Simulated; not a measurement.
Scan of the k-point mesh.
The run: Ti₂O (P-3m1, 3 atoms in the cell), by DFT PBEsol, scalar-relativistic, plane waves, PAW; cutoff 420 eV, Gaussian smearing of 0.1 eV.
ΔE is the free energy less its value at the densest setting, 30×30×16.
Dashed lines or grey bands mark the tolerance: 1 meV/atom and 0.1 GPa.
On logarithmic panels, open markers lie below the reference value and filled ones above.
The atoms sit off their equilibrium sites.
Values: 1×1×1, 3×3×2, 6×6×2, 6×6×4, 12×12×6, 12×12×8, 18×18×8, 18×18×10, 24×24×12, 24×24×14 and 30×30×16.

How do the results converge (to 1 meV/atom and 0.1 GPa)?

Answer. The free energy is within 1 meV/atom of the densest setting's value from 12×12×6 on. It is off by 2100 meV/atom at 1×1×1, 7.7 meV/atom at 6×6×2 and 3.4 meV/atom at 6×6×4. The pressure is within 0.1 GPa of the densest setting's value from 6×6×4 on. It is off by 63 GPa at 1×1×1, 1.2 GPa at 3×3×2 and 0.4 GPa at 6×6×2. The system is metallic at this level.

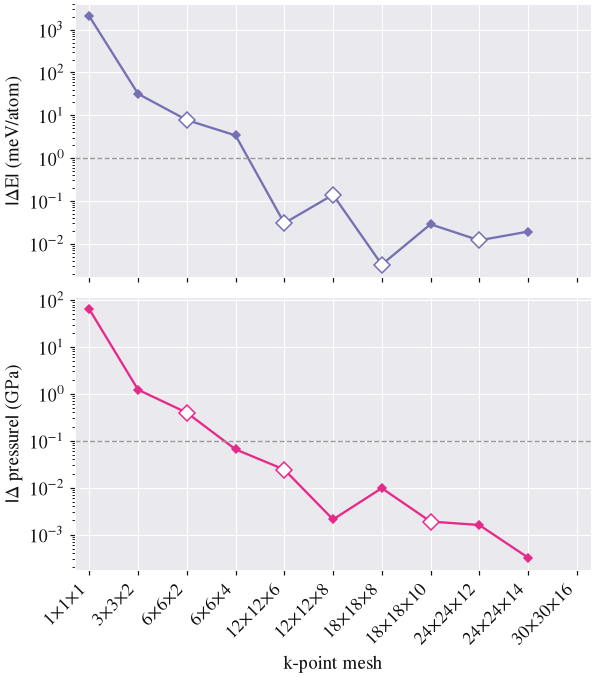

Cost: 11 timed runs behind this (PBEsol single point; inputs of 3 atoms) took 1.6 s to 1.7 min of wall time each (median 8.4 s), on one thread of Intel Xeon Platinum 8488C (Sapphire Rapids) or Intel Xeon at 2.5 GHz (Skylake/Cascade Lake). The hosts were shared with other jobs. The program was a development build.
